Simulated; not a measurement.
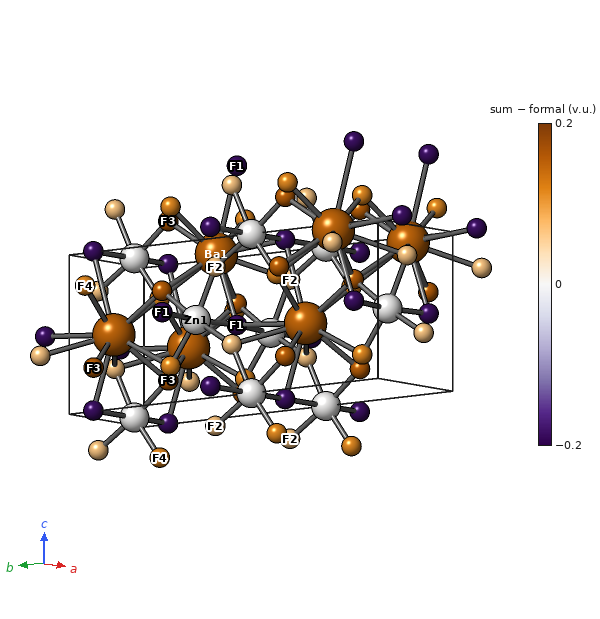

Atoms of BaZnF4 in space group Cmc2_1 coloured by their computed bond-valence sum less the size of their formal valence (view from a free direction).

Bond valence s = exp((R0 − d)/b), R0 fitted to published crystal structures with b = 0.37 Å; R0 in Å: Ba2+–F 2.172; Zn2+–F 1.615.

Origin of the cell: coordinates from a relaxation with DFT, r2SCAN+rVV10, plane waves, PAW.

```
CELL_PARAMETERS angstrom
4.21403 0.00000 0.00000
0.00000 14.31370 0.00000
0.00000 0.00000 5.76288
ATOMIC_POSITIONS crystal
Ba 0.50000 0.64425 0.96595
Ba 0.00000 0.85575 0.46595
Zn 0.00000 0.58983 0.49944
Zn 0.50000 0.91017 0.99944
F 0.50000 0.57795 0.50582
F 0.00000 0.92205 0.00582
F 0.00000 0.52687 0.82028
F 0.50000 0.97313 0.32028
F 0.50000 0.80027 0.20777
F 0.00000 0.69973 0.70777
F 0.50000 0.82785 0.72922
F 0.00000 0.67215 0.22922
Ba 0.00000 0.14425 0.96595
Ba 0.50000 0.35575 0.46595
Zn 0.50000 0.08983 0.49944
Zn 0.00000 0.41017 0.99944
F 0.00000 0.07795 0.50582
F 0.50000 0.42205 0.00582
F 0.50000 0.02687 0.82028
F 0.00000 0.47313 0.32028
F 0.00000 0.30027 0.20777
F 0.50000 0.19973 0.70777
F 0.00000 0.32785 0.72922
F 0.50000 0.17215 0.22922
```

Site labels: Ba1 at 0.500, 0.644, 0.966; Zn1 at 0.000, 0.590, 0.499; F1 at 0.500, 0.578, 0.506; F2 at 0.000, 0.527, 0.820; F3 at 0.500, 0.800, 0.208; F4 at 0.500, 0.828, 0.729.

Give the sums of all sites.

| site | x, y, z | formal valence | bond-valence sum | difference |
| --- | --- | --- | --- | --- |
| Ba1 | 0.500, 0.644, 0.966 | +2 | 2.14 | 0.14 |
| Zn1 | 0.000, 0.590, 0.499 | +2 | 2.00 | 0.00 |
| F1 | 0.500, 0.578, 0.506 | −1 | 0.82 | -0.18 |
| F2 | 0.000, 0.527, 0.820 | −1 | 1.06 | 0.06 |
| F3 | 0.500, 0.800, 0.208 | −1 | 1.15 | 0.15 |
| F4 | 0.500, 0.828, 0.729 | −1 | 1.11 | 0.11 |

Is the structure strained by this measure?

The global instability index (root mean square of the differences over all atoms) is 0.12 v.u.: moderate strain, common in real structures.

Timing: the r2SCAN+rVV10 relaxation behind this (12 atoms in its input) took 32 s of wall time on one NVIDIA H100 GPU, with 2 threads of AMD EPYC 7R13 (Zen 3). The host was shared with other jobs. The program was a development build.
